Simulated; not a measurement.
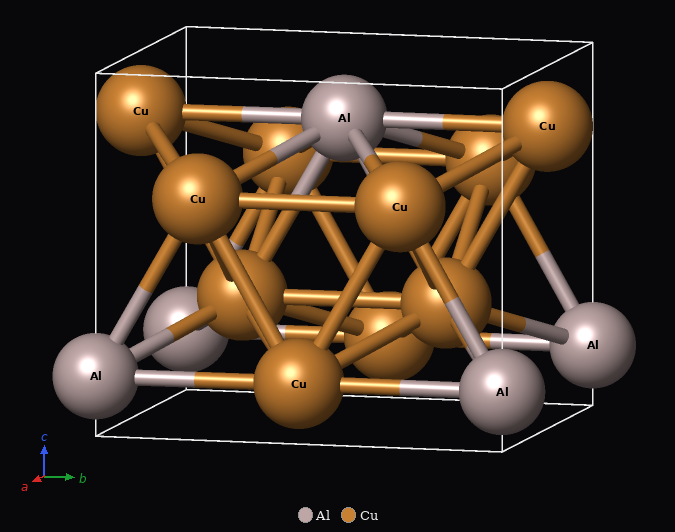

Drawn in the ball-and-stick manner and seen slightly off an axis. The frame is the conventional unit cell; atoms at its boundary are shown with their periodic copies. Cell: a = 4.24 Å, b = 5.21 Å, c = 4.53 Å, α = 90.00°, β = 90.00°, γ = 90.00°.

The structure comes from a structure listed in the Materials Project. Earlier steps of the study, as a rule a relaxation of our own, may have changed the cell and positions, so they can lie some per cent off the listed ones. The program was used for an electronic-structure calculation on it.

In words:

This is AlCu$_{3}$. It belongs to space group Pmmn (No. 59) and has a primitive orthorhombic lattice. One cell contains 2 Al, 6 Cu, 8 atoms in all. Al is surrounded by twelve Cu in an anticuboctahedral arrangement at about 2.6 Å. Around each Cu lie eight Cu and four Al in an anticuboctahedral arrangement (about 2.6 Å to Cu, 2.6 Å to Al). The bonds build a three-dimensional framework.

Results below were computed with DFT r2SCAN, scalar-relativistic, plane waves, PAW; the settings were a kinetic-energy cutoff of 500 eV, a 10×8×8 sampling of the Brillouin zone, Gaussian smearing of 0.1 eV, no spin polarisation.

Predict the gap.

No gap: in this calculation bands cross the Fermi level.

How are the electrons shared out in a Bader analysis?

Al +1.50 e; Cu -0.50 e.

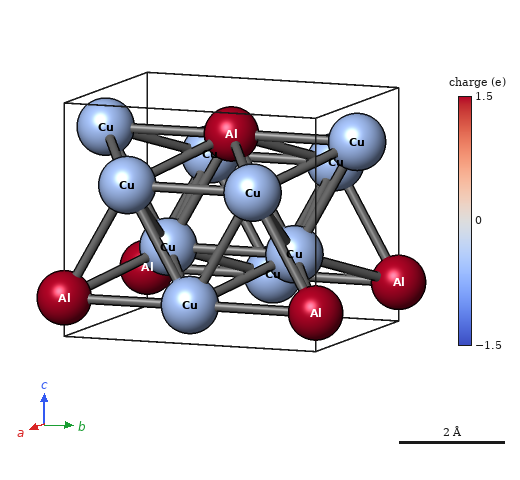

The atoms coloured by those charges. The run's cell of 8 atoms is drawn.

Is this an equilibrium geometry for the method given?

No. The largest force is 0.03 eV/Å. The pressure is -5.1 GPa, so the cell would contract.

Run time: the r2SCAN single point behind this (8 atoms in its input) needed 7.1 min (wall time) on one thread of Intel Xeon Platinum 8259CL (Skylake/Cascade Lake), with a peak memory of 1.9 GiB. The command was `dft run input.yaml --threads 1 --pin off --max-ram 2560MiB --backend cpu --events-out ev --progress --plain --runs-dir out`. The host was shared, so the time is rough. The program was a development build.
